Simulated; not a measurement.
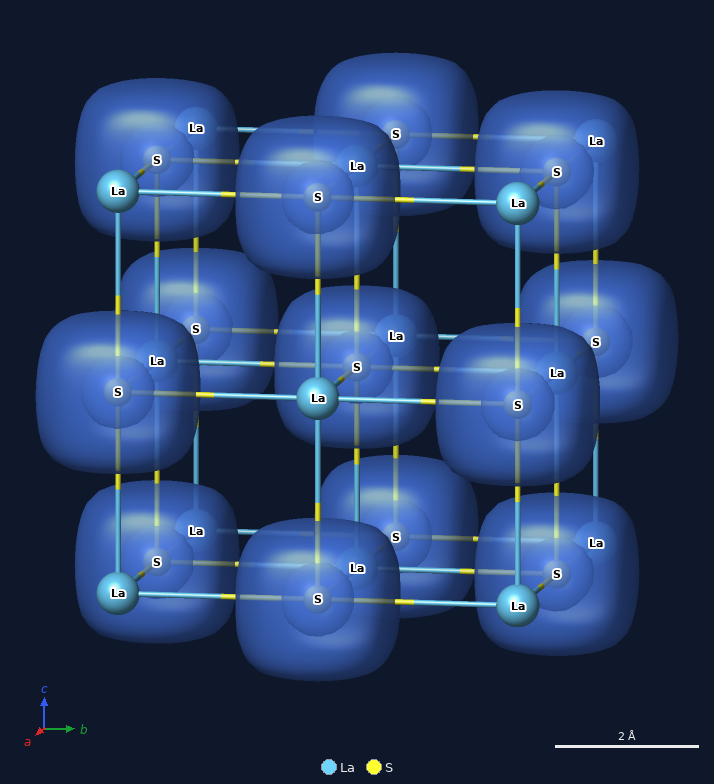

The picture shows: LaS. Isosurface of the electron localisation function at 0.65 (blue), seen slightly off an axis. Only the valence region is drawn (cores and ρ < 0.01 e/Å³ removed). Sticks mark near contacts.

Space group Fm-3m; computed pressure about 8 GPa in this cell.

Level of theory: Kohn-Sham DFT of a periodic cell, r2SCANh, built-in PAW.

Q: What do the ELF domains correspond to?

A: The surface consists of four regions wrapped around S (the valence shell of each), counted in one cell of 8 atoms. Any copies at cell faces, edges or corners count once. Along the contacts the grid gives the following. La–S (2.87 Å): the ELF peaks at about 0.85 in the valence shell of S, 0.8 Å from its nucleus, and drops to about 0.15 between the two atoms: no shared electron pair shows on this line.

Q: Metal or insulator at this level of theory?

A: It has no gap at the Fermi level at this level of theory.

Cost: the r2SCANh single point behind this (2 atoms in its input) took 14 s of wall time on 2 threads of AMD EPYC 7B13 (Zen 3), with a peak memory of 0.92 GiB. The host was shared, so the time is rough. The program was a development build.
